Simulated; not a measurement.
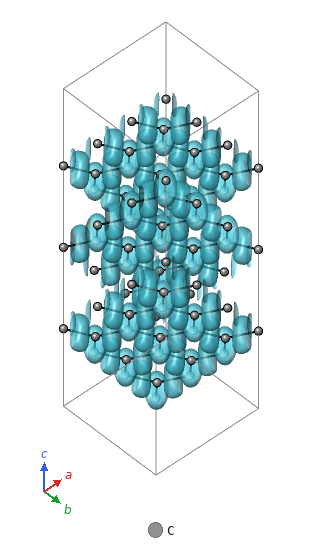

The picture shows: C (slab). Isosurface of the ELF at 0.75 (cyan), seen at an oblique angle. Only the valence region is drawn (cores and ρ < 0.01 e/Å³ removed). Sticks mark near contacts.

Method: DFT PBE+D3(BJ), scalar-relativistic, plane waves, PAW.

**Describe the localisation domains.**

The ELF exceeds this value in nine regions between bonded C–C atoms (shared pairs), counted in one cell of 6 atoms. Counts are for one cell; the picture repeats the cell along the surface.

Values along some short contacts:
C–C (1.42 Å): the ELF peaks at about 0.95 between the atoms: localised, covalent bonding.

Time and hardware: a run of the PBE+D3(BJ) relaxation behind this needed 7.1 s of wall time on one thread of AMD EPYC 7R43 (Zen 3). Shared host; development build.
